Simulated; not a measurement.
## Run report: C20H, geometry relaxation (part 4 of 4)

Continued. System: C20H (slab, 21 atoms in the cell). Method: DFT PBE, scalar-relativistic, plane waves, PAW, PAW set soft_1, spin-polarised; cutoff 420 eV, 5×8×1 k-mesh, Gaussian smearing of 0.05 eV, collinear spins. The structure derives from an entry of the Crystallography Open Database. The input holds or restrains some coordinates.

Geometry of the input (Å; fractional positions):
```
5.0509  0.0000  0.0000
0.0000  3.5715  0.0000
0.0000  0.0000  20.3790
C  0.2500  0.0000  0.1963
C  0.7500  0.0000  0.1963
C  0.0000  0.2500  0.1963
C  0.5000  0.2500  0.1963
C  0.0000  0.5000  0.2582
C  0.5000  0.5000  0.2582
C  0.2500  0.7500  0.2582
C  0.7500  0.7500  0.2582
C  0.2500  0.0025  0.3199
C  0.7500  0.0025  0.3199
C  0.0000  0.2475  0.3199
C  0.5000  0.2475  0.3199
C  0.0000  0.5097  0.3836
C  0.5000  0.5097  0.3836
C  0.2500  0.7403  0.3836
C  0.7500  0.7403  0.3836
C  0.2500  0.0295  0.4357
C  0.7500  0.0295  0.4357
C  0.0000  0.2205  0.4357
C  0.5000  0.2205  0.4357
H  0.3750  0.0295  0.4817
```

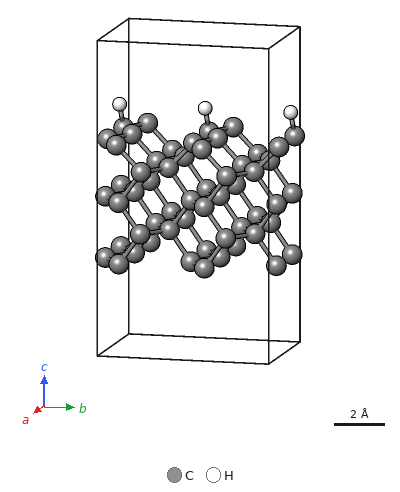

Figure 1. The geometry at step 3 of the log (ball-and-stick view of the 1 × 2 repeat of the cell, with the vacuum cut short, seen slightly off an axis).

## Output, continued
```
  k-point 20 ↓: bands = ["-19.9163", "-19.0187", "-18.1333", "-17.2480", "-15.3066", "-14.4070", "-13.6623", "-13.3455", "-12.8875", "-12.2542", "-11.4610", "-10.8723", "-10.7552", "-10.2834", "-9.1528", "-8.3733", "-8.2581", "-8.0876", "-7.8927", "-7.4802", "-7.1340", "-6.8076", "-6.3807", "-6.0552", "-5.8922", "-5.6733", "-5.5060", "-5.2449", "-5.0488", "-4.8697", "-4.2321", "-4.2145", "-3.7608", "-3.4553", "-3.3018", "-2.9295", "-1.9110", "-0.9085", "-0.6788", "-0.5239", "1.5622", "2.1147", "2.5498", "3.2426", "4.9671", "5.7835", "6.0286", "6.3253", "6.5112", "6.9687", "7.1019", "7.2534", "7.8236", "8.0883", "8.2665", "8.4217", "8.5498", "8.6400", "8.8860", "9.2289", "9.4308", "9.5773"]
--- Relaxed structure (5 steps of the walk, 5 accepted, 0 SCFs on fresh bases) ---
  F+E_penalty+E_count = -5018.32782698 eV   max|allowed force component| = 6.201e-3 eV/Å
  atoms:
    - { symbol: C, position: [0.24999999999999997, 0.0, 0.1962800878] }
    - { symbol: C, position: [0.75, 0.0, 0.1962800878] }
    - { symbol: C, position: [0.0, 0.25, 0.1962800878] }
    - { symbol: C, position: [0.49999999999999994, 0.25, 0.1962800878] }
    - { symbol: C, position: [0.0, 0.5, 0.2582424294] }
    - { symbol: C, position: [0.49999999999999994, 0.5, 0.2582424294] }
    - { symbol: C, position: [0.24999999999999997, 0.75, 0.2582424294] }
    - { symbol: C, position: [0.75, 0.75, 0.2582424294] }
    - { symbol: C, position: [0.24999999999999997, 0.0024640218, 0.3199149169] }
    - { symbol: C, position: [0.75, 0.0024640218, 0.3199149169] }
    - { symbol: C, position: [0.0, 0.24753597820000003, 0.3199149169] }
    - { symbol: C, position: [0.49999999999999994, 0.24753597820000003, 0.3199149169] }
    - { symbol: C, position: [0.0, 0.5097084369, 0.3835991966] }
    - { symbol: C, position: [0.49999999999999994, 0.5097084369, 0.3835991966] }
    - { symbol: C, position: [0.24999999999999997, 0.7402915631, 0.3835991966] }
    - { symbol: C, position: [0.75, 0.7402915631, 0.3835991966] }
    - { symbol: C, position: [0.24999999999999997, 0.0294931925, 0.4356947474] }
    - { symbol: C, position: [0.75, 0.0294931925, 0.4356947474] }
    - { symbol: C, position: [0.0, 0.2205068075, 0.4356947474] }
    - { symbol: C, position: [0.49999999999999994, 0.2205068075, 0.4356947474] }
    - { symbol: H, position: [0.375, 0.0294931925, 0.48968771377186643] }
--- Löwdin populations: 21 sites ---
  site symbol       q [e]    m [muB]
     0      C      3.9841     0.6675
     1      C      3.9819     0.6743
     2      C      3.9876    -0.6534
     3      C      3.9885    -0.6422
     4      C      3.9606     0.0675
     5      C      3.9606     0.0671
     6      C      3.9609    -0.0646
     7      C      3.9593    -0.0680
     8      C      3.9907     0.0285
     9      C      3.9930     0.0271
    10      C      3.9896    -0.0207
    11      C      3.9866    -0.0238
    12      C      3.9646    -0.0087
    13      C      3.9599    -0.0026
    14      C      3.9522     0.0129
    15      C      3.9595     0.0074
    16      C      4.1081     0.0103
    17      C      4.0186    -0.0509
    18      C      4.0017     0.1264
    19      C      4.0392     0.0827
    20      H      0.7255     0.0004
  spilling = 0.006509 (of n_electrons = 81.000000)
```

## File populations.tsv
```
# site	symbol	l	j	q_up	q_dn
# orbitals = lowdin
# n_electrons = 81.000000
# spilling = 0.006509
0	C	0_2S	-	0.571269	0.481790
0	C	1_2P	-	1.754527	1.176552
1	C	0_2S	-	0.572001	0.481919
1	C	1_2P	-	1.756126	1.171869
2	C	0_2S	-	0.484635	0.571041
2	C	1_2P	-	1.182439	1.749440
3	C	0_2S	-	0.484855	0.570342
3	C	1_2P	-	1.188335	1.745016
4	C	0_2S	-	0.481627	0.468560
4	C	1_2P	-	1.532431	1.477993
5	C	0_2S	-	0.481633	0.468803
5	C	1_2P	-	1.532229	1.477980
6	C	0_2S	-	0.469296	0.481204
6	C	1_2P	-	1.478847	1.531536
7	C	0_2S	-	0.468528	0.481374
7	C	1_2P	-	1.477118	1.532267
8	C	0_2S	-	0.481109	0.476721
8	C	1_2P	-	1.528490	1.504393
9	C	0_2S	-	0.484177	0.479513
9	C	1_2P	-	1.525855	1.503440
10	C	0_2S	-	0.480592	0.483473
10	C	1_2P	-	1.503869	1.521693
11	C	0_2S	-	0.478731	0.482291
11	C	1_2P	-	1.502668	1.522928
12	C	0_2S	-	0.463849	0.465379
12	C	1_2P	-	1.514116	1.521259
13	C	0_2S	-	0.465143	0.465263
13	C	1_2P	-	1.513462	1.515987
14	C	0_2S	-	0.466690	0.463321
14	C	1_2P	-	1.515834	1.506339
15	C	0_2S	-	0.465514	0.463897
15	C	1_2P	-	1.517905	1.512138
16	C	0_2S	-	0.452633	0.451944
16	C	1_2P	-	1.606575	1.596960
17	C	0_2S	-	0.472911	0.476256
17	C	1_2P	-	1.510914	1.558485
18	C	0_2S	-	0.480098	0.470311
18	C	1_2P	-	1.583946	1.467341
19	C	0_2S	-	0.470050	0.461403
19	C	1_2P	-	1.590913	1.516844
20	H	0_1S	-	0.362974	0.362560
```

## Trajectory as extended XYZ (Å, eV, eV/Å), 5 frames, from step=1 to step=5
```
21
Lattice="5.0509 0.0000 0.0000 0.0000 3.5715 0.0000 0.0000 0.0000 20.3790" Properties=species:S:1:pos:R:3:forces:R:3 step=1 energy=-5018.11825
C     1.2627    0.0000    4.0000    0.0393   4.0717   0.9808
C     3.7882    0.0000    4.0000    0.0155   4.0222   0.9661
C     0.0000    0.8929    4.0000   -0.0041  -4.0048   1.0030
C     2.5255    0.8929    4.0000   -0.0532  -4.0400   1.0033
C     0.0000    1.7858    5.2627   -0.0084   0.9093  -1.0496
C     2.5255    1.7858    5.2627    0.0028   0.9350  -1.0587
C     1.2627    2.6787    5.2627   -0.0048  -0.8679  -1.0154
C     3.7882    2.6787    5.2627    0.0104  -0.8979  -0.9781
C     1.2627    0.0088    6.5196    0.0022  -0.3788   0.1450
C     3.7882    0.0088    6.5196    0.0319  -0.0253   0.0558
C     0.0000    0.8841    6.5196   -0.0215   0.0372  -0.0248
C     2.5255    0.8841    6.5196   -0.0182   0.0493   0.1649
C     0.0000    1.8204    7.8174   -0.1035  -0.3084  -0.1222
C     2.5255    1.8204    7.8174    0.3577   0.1266  -0.3448
C     1.2627    2.6440    7.8174   -0.0551   0.4613  -1.2706
C     3.7882    2.6440    7.8174    0.0606  -0.0506  -0.2226
C     1.2627    0.1053    8.8790   -0.4331  -1.3784   0.7956
C     3.7882    0.1053    8.8790    0.2548   0.1949   0.2385
C     0.0000    0.7876    8.8790   -1.0924   0.6823  -0.0394
C     2.5255    0.7876    8.8790    2.4587   2.0853  -2.1077
H     1.8941    0.1053    9.8171   -1.4396  -1.6227   2.8815
21
Lattice="5.0509 0.0000 0.0000 0.0000 3.5715 0.0000 0.0000 0.0000 20.3790" Properties=species:S:1:pos:R:3:forces:R:3 step=2 energy=-5018.25786
C     1.2627    0.0000    4.0000    0.0420   4.0706   0.9846
C     3.7882    0.0000    4.0000    0.0172   4.0220   0.9674
C     0.0000    0.8929    4.0000   -0.0063  -4.0037   1.0026
C     2.5255    0.8929    4.0000   -0.0552  -4.0387   1.0050
C     0.0000    1.7858    5.2627   -0.0095   0.9039  -1.0490
C     2.5255    1.7858    5.2627    0.0025   0.9360  -1.0609
C     1.2627    2.6787    5.2627   -0.0043  -0.8733  -1.0151
C     3.7882    2.6787    5.2627    0.0115  -0.8959  -0.9792
C     1.2627    0.0088    6.5196   -0.0001  -0.3582   0.1621
C     3.7882    0.0088    6.5196    0.0355  -0.0309   0.0542
C     0.0000    0.8841    6.5196   -0.0259   0.0502  -0.0297
C     2.5255    0.8841    6.5196   -0.0134   0.0434   0.1726
C     0.0000    1.8204    7.8174   -0.0988  -0.3172  -0.1287
C     2.5255    1.8204    7.8174    0.3729   0.1247  -0.3435
C     1.2627    2.6440    7.8174   -0.0682   0.4288  -1.2366
C     3.7882    2.6440    7.8174    0.0546  -0.0423  -0.2249
C     1.2627    0.1053    8.8790    0.0933  -1.3480   1.7417
C     3.7882    0.1053    8.8790    0.2819   0.2012   0.2372
C     0.0000    0.7876    8.8790   -1.0991   0.6527  -0.0346
C     2.5255    0.7876    8.8790    2.2021   1.7934  -1.7570
H     1.8941    0.1053    9.8811   -1.7326  -1.3186   1.5300
21
Lattice="5.0509 0.0000 0.0000 0.0000 3.5715 0.0000 0.0000 0.0000 20.3790" Properties=species:S:1:pos:R:3:forces:R:3 step=3 energy=-5018.32567
C     1.2627    0.0000    4.0000    0.0453   4.0691   0.9900
C     3.7882    0.0000    4.0000    0.0192   4.0218   0.9689
C     0.0000    0.8929    4.0000   -0.0083  -4.0017   1.0018
C     2.5255    0.8929    4.0000   -0.0580  -4.0362   1.0066
C     0.0000    1.7858    5.2627   -0.0104   0.8964  -1.0481
C     2.5255    1.7858    5.2627    0.0016   0.9366  -1.0642
C     1.2627    2.6787    5.2627   -0.0036  -0.8803  -1.0148
C     3.7882    2.6787    5.2627    0.0127  -0.8937  -0.9810
C     1.2627    0.0088    6.5196   -0.0030  -0.3315   0.1792
C     3.7882    0.0088    6.5196    0.0393  -0.0392   0.0526
C     0.0000    0.8841    6.5196   -0.0300   0.0666  -0.0349
C     2.5255    0.8841    6.5196   -0.0083   0.0374   0.1786
C     0.0000    1.8204    7.8174   -0.0903  -0.3263  -0.1361
C     2.5255    1.8204    7.8174    0.3850   0.1086  -0.3434
C     1.2627    2.6440    7.8174   -0.0851   0.3964  -1.1939
C     3.7882    2.6440    7.8174    0.0464  -0.0311  -0.2255
C     1.2627    0.1053    8.8790    0.4658  -1.3013   2.5650
C     3.7882    0.1053    8.8790    0.3061   0.2121   0.2419
C     0.0000    0.7876    8.8790   -1.0996   0.6101  -0.0196
C     2.5255    0.7876    8.8790    1.9528   1.5032  -1.3669
H     1.8941    0.1053    9.9608   -1.8773  -1.0174   0.2412
21
Lattice="5.0509 0.0000 0.0000 0.0000 3.5715 0.0000 0.0000 0.0000 20.3790" Properties=species:S:1:pos:R:3:forces:R:3 step=4 energy=-5018.32783
C     1.2627    0.0000    4.0000    0.0460   4.0689   0.9921
C     3.7882    0.0000    4.0000    0.0194   4.0217   0.9694
C     0.0000    0.8929    4.0000   -0.0082  -4.0009   1.0019
C     2.5255    0.8929    4.0000   -0.0589  -4.0349   1.0071
C     0.0000    1.7858    5.2627   -0.0105   0.8946  -1.0477
C     2.5255    1.7858    5.2627    0.0013   0.9369  -1.0659
C     1.2627    2.6787    5.2627   -0.0035  -0.8826  -1.0143
C     3.7882    2.6787    5.2627    0.0130  -0.8935  -0.9814
C     1.2627    0.0088    6.5196   -0.0037  -0.3253   0.1817
C     3.7882    0.0088    6.5196    0.0401  -0.0412   0.0522
C     0.0000    0.8841    6.5196   -0.0307   0.0702  -0.0359
C     2.5255    0.8841    6.5196   -0.0074   0.0365   0.1793
C     0.0000    1.8204    7.8174   -0.0878  -0.3262  -0.1386
C     2.5255    1.8204    7.8174    0.3867   0.1015  -0.3438
C     1.2627    2.6440    7.8174   -0.0892   0.3902  -1.1846
C     3.7882    2.6440    7.8174    0.0447  -0.0290  -0.2254
C     1.2627    0.1053    8.8790    0.5251  -1.2921   2.7114
C     3.7882    0.1053    8.8790    0.3075   0.2153   0.2456
C     0.0000    0.7876    8.8790   -1.1000   0.6001  -0.0155
C     2.5255    0.7876    8.8790    1.9036   1.4489  -1.2814
H     1.8941    0.1053    9.9794   -1.8875  -0.9591  -0.0063
21
Lattice="5.0509 0.0000 0.0000 0.0000 3.5715 0.0000 0.0000 0.0000 20.3790" Properties=species:S:1:pos:R:3:forces:R:3 step=5 energy=-5018.32783
C     1.2627    0.0000    4.0000    0.0459   4.0691   0.9925
C     3.7882    0.0000    4.0000    0.0195   4.0217   0.9694
C     0.0000    0.8929    4.0000   -0.0080  -4.0007   1.0020
C     2.5255    0.8929    4.0000   -0.0590  -4.0347   1.0072
C     0.0000    1.7858    5.2627   -0.0103   0.8947  -1.0478
C     2.5255    1.7858    5.2627    0.0012   0.9370  -1.0662
C     1.2627    2.6787    5.2627   -0.0035  -0.8828  -1.0140
C     3.7882    2.6787    5.2627    0.0130  -0.8937  -0.9814
C     1.2627    0.0088    6.5196   -0.0038  -0.3254   0.1814
C     3.7882    0.0088    6.5196    0.0402  -0.0412   0.0522
C     0.0000    0.8841    6.5196   -0.0304   0.0702  -0.0359
C     2.5255    0.8841    6.5196   -0.0077   0.0364   0.1794
C     0.0000    1.8204    7.8174   -0.0877  -0.3263  -0.1388
C     2.5255    1.8204    7.8174    0.3865   0.1016  -0.3439
C     1.2627    2.6440    7.8174   -0.0891   0.3899  -1.1848
C     3.7882    2.6440    7.8174    0.0448  -0.0292  -0.2254
C     1.2627    0.1053    8.8790    0.5256  -1.2929   2.7115
C     3.7882    0.1053    8.8790    0.3076   0.2152   0.2460
C     0.0000    0.7876    8.8790   -1.1003   0.6011  -0.0152
C     2.5255    0.7876    8.8790    1.9036   1.4498  -1.2819
H     1.8941    0.1053    9.9794   -1.8879  -0.9598  -0.0062
```

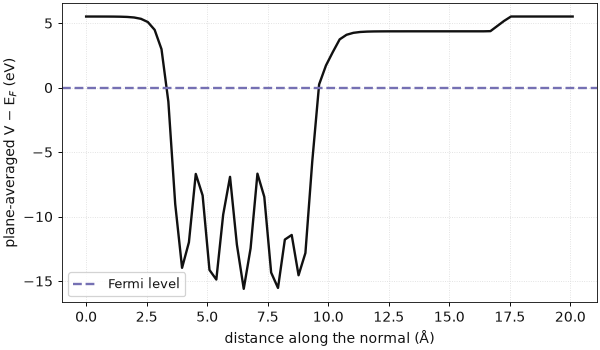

Figure 2. Plane average of the electrostatic potential energy of an electron across the cell, from the Fermi level. The vacuum level lies 4.37 eV above the Fermi level on the upper side and 5.52 eV on the lower.

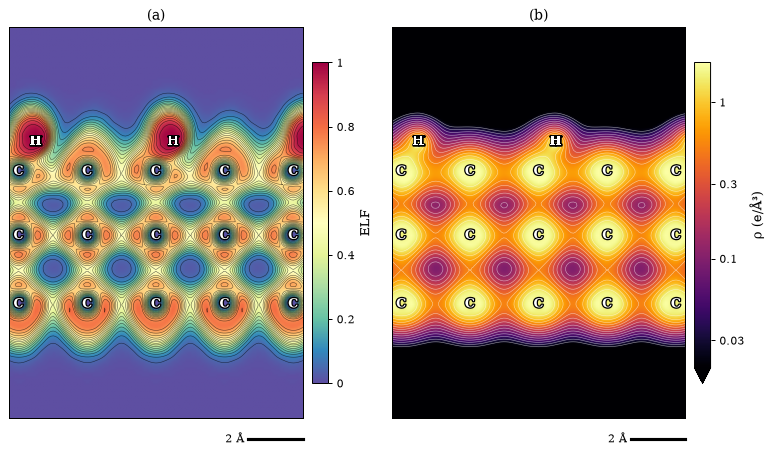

Figure 3. (a) ELF; (b) valence electron density on the (010) plane of the calculation cell, a cut from vacuum to vacuum. The section cuts through C and H sites. C–H (1.27 Å): the density is about 1.3 e/Å³ at the midpoint; the ELF climbs to about 1 towards the hydrogen, as it does in any bond to H. The density dies away to nearly zero in the vacuum. The plotted fields are those of the smooth pseudo-waves, so they aren't physical inside the PAW spheres.

A run of the PBE relaxation behind this (21 atoms in its input) needed 14 min of wall time on 2 threads of Arm Neoverse N1, with a peak memory of 1.1 GiB. The command was `dft run input.yaml --threads 2 --pin off --max-ram 6144MiB --backend cpu --events-out ev --progress --plain --runs-dir out`. The host was shared, and the program was a development build.
